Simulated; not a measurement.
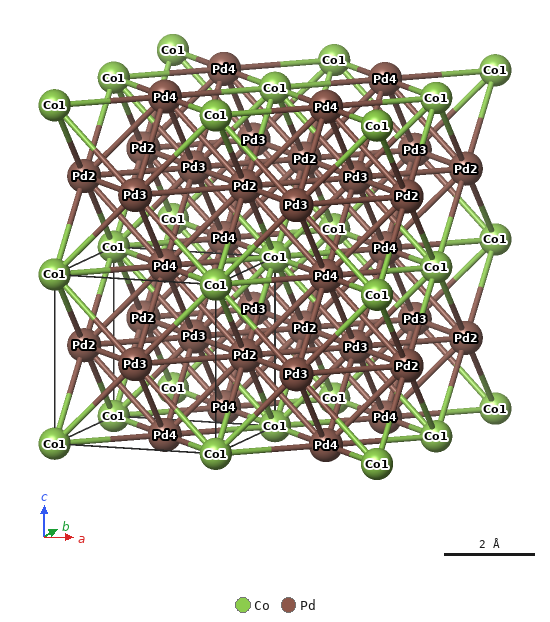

Fig. 1: The structure (ball-and-stick view of the cell of the calculation, repeated 2 × 2 × 2, seen slightly off an axis; atoms are numbered from 1 in the order of the input). An atom can appear more than once, as a periodic image. Near neighbours in the periodic cell (some may lie outside the picture): Co has 12 Pd at 2.72 Å; Pd has 4 Co at 2.72 Å and 8 Pd at 2.72 Å.

# Two runs on CoPd$_{3}$

System: CoPd$_{3}$ (Pm-3m, 4 atoms in the cell, total charge +0.25).
Method of the first run: DFT PBE, scalar-relativistic, plane waves, PAW, spin-polarised.

The structure derives from a Materials Project entry. Text and figures count atoms from 1; the logs count them from 0 in places.

## Input, the first run
```yaml
crystal:
  lattice:
    - [3.85037485, 0.0, 0.0]
    - [0.0, 3.85037485, 0.0]
    - [0.0, 0.0, 3.85037485]
  atoms:
    - { symbol: Co, position: [0.0, 0.0, 0.0], spin: 2.11 }
    - { symbol: Pd, position: [0.0, 0.5, 0.5], spin: 0.39 }
    - { symbol: Pd, position: [0.5, 0.0, 0.5], spin: 0.39 }
    - { symbol: Pd, position: [0.5, 0.5, 0.0], spin: 0.39 }
magnetization:
  spin_polarized: true
total_charge: 0.25
basis:
  ecutwfc: 500
  fft_grid_basis: typed
kpoints:
  mp_grid: { grid: [10, 10, 10] }
hamiltonian:
  xc: pbe
  pseudopotentials: { kind: paw }
scf:
  occupations: { method: gaussian, width: 0.05 }
output:
  forces: true
  stress: true
  eigenvalues: true
  bader: true
  write_density: true
  volumetric_format: npy
  populations: true
```

Launched with:
```bash
dft run input.yaml --threads 2 --pin off --max-ram 4096MiB --backend cpu --events-out ev --progress --plain --runs-dir out
```

Hardware: 2 threads of Arm Neoverse N1, 98 GiB of memory available, shared host.

## Output, shortened to warnings, some set-up lines, iterations and results (the first run)
```
Basis set: ecut = 500 eV, 1419 PW (Γ), exchange–correlation on 60×60×60 points (8 copies of the dense FFT grid, shifted against one another)
Symmetry: 48 space group operations
k-points: 56 of 1000
Initial density: superposition of atomic densities (chi_scale 0.1, normalization cell)
[...]
SCF iter   1: F=—  HF=-26051.513200 eV  |F-HF|=—  |Δ(HF+E_count)|=         —  Δρ=1.46e-1 (↑9.96e-2 ↓1.46e-1)  dr2=4.04e1  dr2_m=1.00e0  M=2.134 μB ∫|m|=2.211 μB  β_m=0.30  …
SCF iter   2: F=—  HF=-26050.381584 eV  |F-HF|=—  |Δ(HF+E_count)|=    1.13e0  Δρ=4.96e-2 (↑4.12e-2 ↓4.96e-2)  dr2=7.20e0  dr2_m=1.85e-2  M=2.729 μB ∫|m|=2.848 μB  β_m=0.37  …
SCF iter   3: F=—  HF=-26049.360917 eV  |F-HF|=—  |Δ(HF+E_count)|=    1.02e0  Δρ=2.23e-2 (↑2.10e-2 ↓2.23e-2)  dr2=1.15e0  dr2_m=5.94e-2  M=2.917 μB ∫|m|=3.094 μB  β_m=0.45  …
SCF iter   4: F=—  HF=-26049.192404 eV  |F-HF|=—  |Δ(HF+E_count)|=   1.69e-1  Δρ=2.93e-2 (↑1.25e-2 ↓2.93e-2)  dr2=2.05e-1  dr2_m=1.50e-1  M=3.153 μB ∫|m|=3.375 μB  β_m=0.72  …
SCF iter   5: F=—  HF=-26049.258899 eV  |F-HF|=—  |Δ(HF+E_count)|=         —  Δρ=2.25e-2 (↑4.36e-3 ↓2.25e-2)  dr2=3.17e-1  dr2_m=5.53e-2  M=3.368 μB ∫|m|=3.635 μB  β_m=0.72  …
[... 7 lines ...]
SCF iter  13: F=—  HF=-26049.255782 eV  |F-HF|=—  |Δ(HF+E_count)|=   2.53e-6  Δρ=6.45e-5 (↑8.71e-6 ↓6.45e-5)  dr2=2.59e-6  dr2_m=4.67e-7  M=3.337 μB ∫|m|=3.614 μB  β_m=0.99  …
SCF iter  14: F=—  HF=-26049.255782 eV  |F-HF|=—  |Δ(HF+E_count)|=   4.51e-8  Δρ=1.52e-5 (↑3.21e-6 ↓1.52e-5)  dr2=6.77e-8  dr2_m=3.43e-8  M=3.337 μB ∫|m|=3.614 μB  β_m=0.99  …
SCF iter  15: F=—  HF=-26049.255782 eV  |F-HF|=—  |Δ(HF+E_count)|=   1.20e-7  Δρ=6.19e-6 (↑2.28e-6 ↓6.19e-6)  dr2=3.17e-8  dr2_m=2.29e-9  M=3.337 μB ∫|m|=3.614 μB  β_m=1.00  …
SCF iter  16: F=-26049.255782 eV  HF=-26049.255782 eV  |F-HF|=4.74e-9  |Δ(HF+E_count)|=  3.86e-10  Δρ=2.54e-6 (↑6.18e-7 ↓2.54e-6)  dr2=4.98e-9  dr2_m=5.00e-10  M=3.337 μB …
SCF 1 converged in 16 iterations: F = -26049.255782 eV  dr2 = 4.98e-9
SCF converged after 16 iterations
Magnetization: 3.3366 μB (37.0433 up, 33.7067 down)
Absolute magnetization: 3.6142 μB (∫|ρ↑−ρ↓|, with the PAW one-centre terms)
Spin contamination: 0.0838 ħ² per cell (⟨S²⟩ above its minimum at these occupations)
Per-site moments (μB) at R_I (Å): [(2.170112896850646, 1.1230832936998687), (0.4304450752968807, 1.1230832936998687), (0.43044507529688053, 1.1230832936998687), (0.4304450752968809, 1.1230832936998687)]
Free energy (F): -26049.255782 eV
Harris-Foulkes:  -26049.255782 eV  (|F-HF|=4.74e-9)
Internal energy: -26049.247895 eV  (E = F + TS)
E sigma→0 (E₀):  -26049.251839 eV
Entropy (-TS):   -0.007887 eV (-1.972 meV/atom)
Fermi energy:    18.940288 eV
--- Per-component energies (eV) ---
  E_band       = -713.061883
  E_kinetic    = 1983.959086
  E_local      = -8317.900126  (includes V_loc(G=0)·N_el)
  E_nonlocal   = 1105.351141
  E_hartree    = 3412.582857
  E_xc         = -661.153386
  E_vxc        = -834.910779  (∫ρ·V_xc dr)
  E_paw        = -12764.497832  (= ΣΔE_a)
  E_vpaw       = -1474.730877  (= ΣTr[D̂ρ^β])
  E_aug_tail   = 0.000372  (compensation charges beyond the density's cutoff)
  E_ewald      = -10807.590007
  E_smearing   = -0.007887  (= −TS)
  E_closure    = 0.000000  (closes the sum)
  E_deformation_potential = 6.034129  (in the stress; not in F)
  Σ components = -26049.255782   (vs F -26049.255782, Δ=0.00e0)
--- Forces (eV/Å), atoms counted from 1 ---
  atom   1  Co    -0.00000000     0.00000000     0.00000000
  atom   2  Pd     0.00000000     0.00000000     0.00000000
  atom   3  Pd     0.00000000    -0.00000000     0.00000000
  atom   4  Pd     0.00000000     0.00000000     0.00000000
  max |Σ_I F_I| component: 1.22e-28 eV/Å
--- Stress (GPa, compression-positive) ---
        1.454276      -0.000000      -0.000000
        0.000000       1.454276       0.000000
        0.000000       0.000000       1.454276
  P = ⅓ Tr σ = 1.4543 GPa (14.543 kbar)
--- Löwdin populations: 4 sites ---
  site symbol       q [e]    m [muB]
     0     Co     17.1327     2.1481
     1     Pd     17.3275     0.4310
     2     Pd     17.3275     0.4310
     3     Pd     17.3275     0.4310
  spilling = 0.023109 (of n_electrons = 70.750000)
--- Bader charges: 4 sites ---
  site symbol  charge [e]  shift [e]    m [muB]
     0     Co      0.5348     0.0008     2.1643
     1     Pd     -0.0949     0.0003     0.3908
     2     Pd     -0.0949     0.0003     0.3908
     3     Pd     -0.0949     0.0003     0.3908
  estimated error of the sums over rays = 1.0e-4 e
```

For the second run the input was changed thus:
```diff
-    - { symbol: Co, position: [0.0, 0.0, 0.0], spin: 2.11 }
-    - { symbol: Pd, position: [0.0, 0.5, 0.5], spin: 0.39 }
-    - { symbol: Pd, position: [0.5, 0.0, 0.5], spin: 0.39 }
-    - { symbol: Pd, position: [0.5, 0.5, 0.0], spin: 0.39 }
+    - { symbol: Co, position: [0.0, 0.0, 0.0], spin: 3.0 }
+    - { symbol: Pd, position: [0.0, 0.5, 0.5], spin: 1.0 }
+    - { symbol: Pd, position: [0.5, 0.0, 0.5], spin: 1.0 }
+    - { symbol: Pd, position: [0.5, 0.5, 0.0], spin: 1.0 }
-total_charge: 0.25
+  elf: true
```

What does this change do to the results?

The total energies belong to different systems, so their difference says nothing on which is more stable or more accurate. The net moment of the cell goes from 3.34 to 3.16 μB. The pressure goes from 1.45 to 2.04 GPa. A charged cell is computed with a uniform neutralising background, so its energy and pressure depend on the cell and aren't those of a real crystal. The number of SCF iterations is the same.

## Output, shortened to warnings, some set-up lines, iterations and results (the second run)
```
Basis set: ecut = 500 eV, 1419 PW (Γ), exchange–correlation on 60×60×60 points (8 copies of the dense FFT grid, shifted against one another)
Symmetry: 48 space group operations
k-points: 56 of 1000
Initial density: superposition of atomic densities (chi_scale 0.1, normalization cell)
[...]
SCF iter   1: F=—  HF=-26047.864586 eV  |F-HF|=—  |Δ(HF+E_count)|=         —  Δρ=1.61e-1 (↑1.26e-1 ↓1.61e-1)  dr2=3.79e1  dr2_m=4.45e0  M=3.013 μB ∫|m|=3.134 μB  β_m=0.30  …
SCF iter   2: F=—  HF=-26045.767811 eV  |F-HF|=—  |Δ(HF+E_count)|=    2.10e0  Δρ=7.06e-2 (↑7.06e-2 ↓6.08e-2)  dr2=8.22e0  dr2_m=1.01e0  M=3.382 μB ∫|m|=3.540 μB  β_m=0.41  …
SCF iter   3: F=—  HF=-26044.542674 eV  |F-HF|=—  |Δ(HF+E_count)|=    1.23e0  Δρ=2.49e-2 (↑2.01e-2 ↓2.49e-2)  dr2=9.82e-1  dr2_m=1.06e-1  M=3.291 μB ∫|m|=3.523 μB  β_m=0.44  …
SCF iter   4: F=—  HF=-26044.464086 eV  |F-HF|=—  |Δ(HF+E_count)|=   7.86e-2  Δρ=1.99e-2 (↑1.05e-2 ↓1.99e-2)  dr2=1.56e-1  dr2_m=5.55e-2  M=3.242 μB ∫|m|=3.507 μB  β_m=0.70  …
SCF iter   5: F=—  HF=-26044.491795 eV  |F-HF|=—  |Δ(HF+E_count)|=         —  Δρ=1.72e-2 (↑2.05e-3 ↓1.72e-2)  dr2=1.29e-1  dr2_m=3.58e-2  M=3.187 μB ∫|m|=3.463 μB  β_m=0.70  …
[... 7 lines ...]
SCF iter  13: F=—  HF=-26044.509863 eV  |F-HF|=—  |Δ(HF+E_count)|=   1.40e-6  Δρ=7.47e-5 (↑9.37e-6 ↓7.47e-5)  dr2=3.10e-6  dr2_m=6.34e-7  M=3.163 μB ∫|m|=3.437 μB  β_m=0.96  …
SCF iter  14: F=—  HF=-26044.509863 eV  |F-HF|=—  |Δ(HF+E_count)|=   3.00e-7  Δρ=2.39e-5 (↑5.00e-6 ↓2.39e-5)  dr2=3.61e-7  dr2_m=8.51e-8  M=3.163 μB ∫|m|=3.437 μB  β_m=0.98  …
SCF iter  15: F=—  HF=-26044.509863 eV  |F-HF|=—  |Δ(HF+E_count)|=   6.88e-9  Δρ=4.60e-6 (↑2.83e-6 ↓4.60e-6)  dr2=8.86e-9  dr2_m=5.66e-9  M=3.163 μB ∫|m|=3.437 μB  β_m=0.95  …
SCF iter  16: F=-26044.509863 eV  HF=-26044.509863 eV  |F-HF|=3.28e-8  |Δ(HF+E_count)|=   2.00e-9  Δρ=7.19e-6 (↑1.13e-6 ↓7.19e-6)  dr2=3.76e-8  dr2_m=5.17e-9  M=3.163 μB …
SCF 1 converged in 16 iterations: F = -26044.509863 eV  dr2 = 3.76e-8
SCF converged after 16 iterations
Magnetization: 3.1626 μB (37.0813 up, 33.9187 down)
Absolute magnetization: 3.4366 μB (∫|ρ↑−ρ↓|, with the PAW one-centre terms)
Spin contamination: 0.0812 ħ² per cell (⟨S²⟩ above its minimum at these occupations)
Per-site moments (μB) at R_I (Å): [(2.1063521167534947, 1.1230832936998687), (0.39282086371635194, 1.1230832936998687), (0.39282086371635233, 1.1230832936998687), (0.39282086371635166, 1.1230832936998687)]
Free energy (F): -26044.509863 eV
Harris-Foulkes:  -26044.509863 eV  (|F-HF|=3.28e-8)
Internal energy: -26044.501701 eV  (E = F + TS)
E sigma→0 (E₀):  -26044.505782 eV
Entropy (-TS):   -0.008161 eV (-2.040 meV/atom)
Fermi energy:    19.026384 eV
--- Per-component energies (eV) ---
  E_band       = -704.445306
  E_kinetic    = 1990.359844
  E_local      = -8323.678780  (includes V_loc(G=0)·N_el)
  E_nonlocal   = 1108.546813
  E_hartree    = 3418.880834
  E_xc         = -663.954851
  E_vxc        = -838.606717  (∫ρ·V_xc dr)
  E_paw        = -12767.065928  (= ΣΔE_a)
  E_vpaw       = -1478.834397  (= ΣTr[D̂ρ^β])
  E_aug_tail   = 0.000373  (compensation charges beyond the density's cutoff)
  E_ewald      = -10807.590007
  E_smearing   = -0.008161  (= −TS)
  E_closure    = -0.000000  (closes the sum)
  Σ components = -26044.509863   (vs F -26044.509863, Δ=0.00e0)
--- Forces (eV/Å), atoms counted from 1 ---
  atom   1  Co    -0.00000000     0.00000000    -0.00000000
  atom   2  Pd     0.00000000    -0.00000000    -0.00000000
  atom   3  Pd     0.00000000    -0.00000000     0.00000000
  atom   4  Pd     0.00000000    -0.00000000    -0.00000000
  max |Σ_I F_I| component: 1.55e-28 eV/Å
--- Stress (GPa, compression-positive) ---
        2.040365      -0.000000       0.000000
       -0.000000       2.040365       0.000000
       -0.000000       0.000000       2.040365
  P = ⅓ Tr σ = 2.0404 GPa (20.404 kbar)
--- Löwdin populations: 4 sites ---
  site symbol       q [e]    m [muB]
     0     Co     17.1934     2.0878
     1     Pd     17.3700     0.3930
     2     Pd     17.3700     0.3930
     3     Pd     17.3700     0.3930
  spilling = 0.023897 (of n_electrons = 71.000000)
--- Bader charges: 4 sites ---
  site symbol  charge [e]  shift [e]    m [muB]
     0     Co      0.4731     0.0009     2.1009
     1     Pd     -0.1577     0.0003     0.3539
     2     Pd     -0.1577     0.0003     0.3539
     3     Pd     -0.1577     0.0003     0.3539
  estimated error of the sums over rays = 1.1e-4 e
```

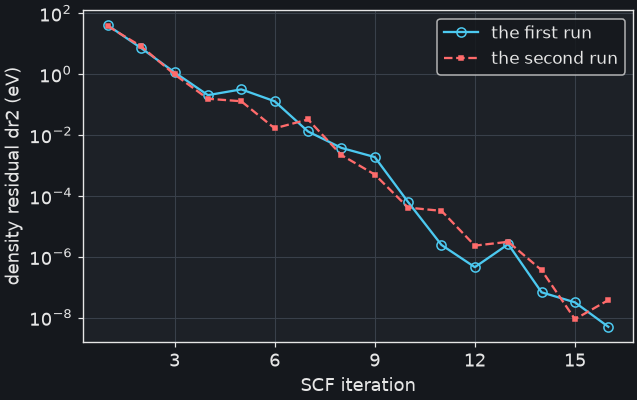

Fig. 2: Convergence of the two runs: density residual dr2 against the SCF iteration. The first run takes 16 iterations in all, and the second run takes 16.

## The two runs side by side

| quantity | the first run | the second run |
| --- | --- | --- |
| outcome | converged | converged |
| free energy per atom (eV) | −6512.3139 | −6511.1275 |
| energy per atom, smearing taken to zero (eV) | −6512.3130 | −6511.1264 |
| gap on the mesh (eV) | 0.00 | 0.00 |
| net moment of the cell (μB) | 3.34 | 3.16 |
| absolute moment of the cell (μB) | 3.61 | 3.44 |
| pressure (GPa) | 1.45 | 2.04 |
| largest force (eV/Å) | 0.000 | 0.000 |
| SCF iterations | 16 | 16 |
| irreducible k-points | 56 | 56 |
| plane waves at Γ | 1419 | 1419 |
| wall time (shared host) | 58 s | 61 s |

For the first run: The cell is charged and computed with a neutralising background, so its energy and pressure depend on the cell and aren't those of a real crystal.
